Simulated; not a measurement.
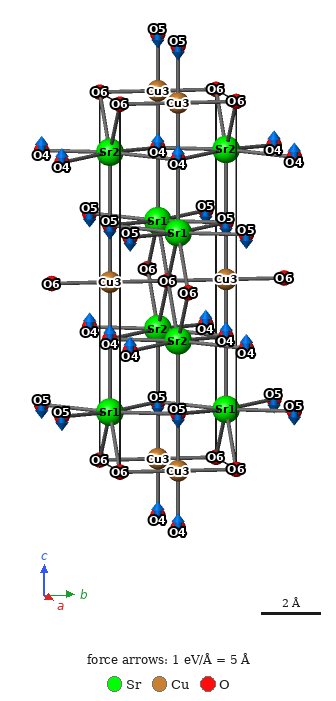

A changed version of crystalline Sr2CuO3 (built on the Sr2CuO3-type type), with the computed forces as blue arrows. Besides, the cell is strained by +2.0 % along b and none across it (volume +2.0 %). Style: ball-and-stick. Shown: the conventional cell (2 times the calculation's cell), slightly off an axis. Lengths and directions refer to the drawn axes.

Method: DFT PBE, scalar-relativistic, plane waves, PAW. Settings: plane-wave cutoff 420 eV; k-point mesh 12 × 12 × 12; occupations gaussian; smearing width 0.05 eV; collinear spin.

Q: Where do the forces point?

A: The atoms keep their fractional coordinates. No relaxation follows. Energy change: +3.4 meV per atom. The pressure goes from 0.0 to −2.0 GPa. The principal stresses (compression positive) are −0.7 GPa along a, −1.8 GPa along c, −3.5 GPa along b. The largest forces, 0.1 eV/Å, act on O4 and O5; on O5 it points along −c. Among the bonded contacts that change: Cu–O 1.986 → 2.026 Å, O–Sr 2.664 → 2.694 Å. The space group stays Immm (No. 71).

Wall time of the runs with 6 atoms in the input: PBE single point, 70 s; PBE cell relaxation, 5.9 min. They ran on 4 threads of Arm Neoverse V1. The times give a sense of scale, and aren't a controlled comparison. The hosts were shared, so the times are rough. The program was a development build.
